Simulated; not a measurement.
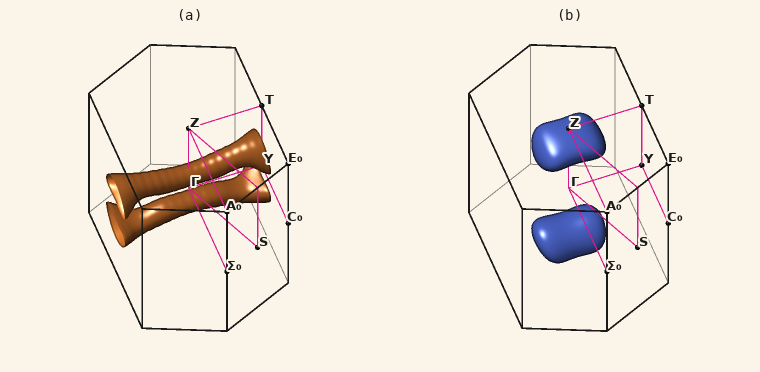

A computed Fermi surface in the first Brillouin zone. Each panel holds one band. The brighter face of a sheet looks towards empty states.

Q: Which Bravais lattice has this zone?

A: Base-centred orthorhombic.

Q: What do the sheets look like?

A: Panel (a): two open hole tubes parallel to Γ–Y.
Panel (b): two electron pockets on the Γ–Z line (each 1.6 % of the zone).

The surface was computed for BaSn in space group Cmcm; other compounds with the same structure and electron count can look alike.

All numbers here come from DFT PBE, scalar-relativistic, plane waves, PAW; levels and slopes on a dense k mesh at the converged density. No spin polarisation. Mesh 18×18×20, interpolated with the band slopes. The geometry was not relaxed.

Spin-orbit coupling is left out; with Ba and Sn it can split, shift or remove sheets. Necks and pockets thinner than about two mesh steps aren't resolved, so separate pockets may in truth be joined.

The run behind this (4 atoms in its input) took 4.9 min of wall time on one thread of Arm Neoverse V1, with a peak memory of 2.1 GiB. The host was shared with other jobs. The program was a development build.
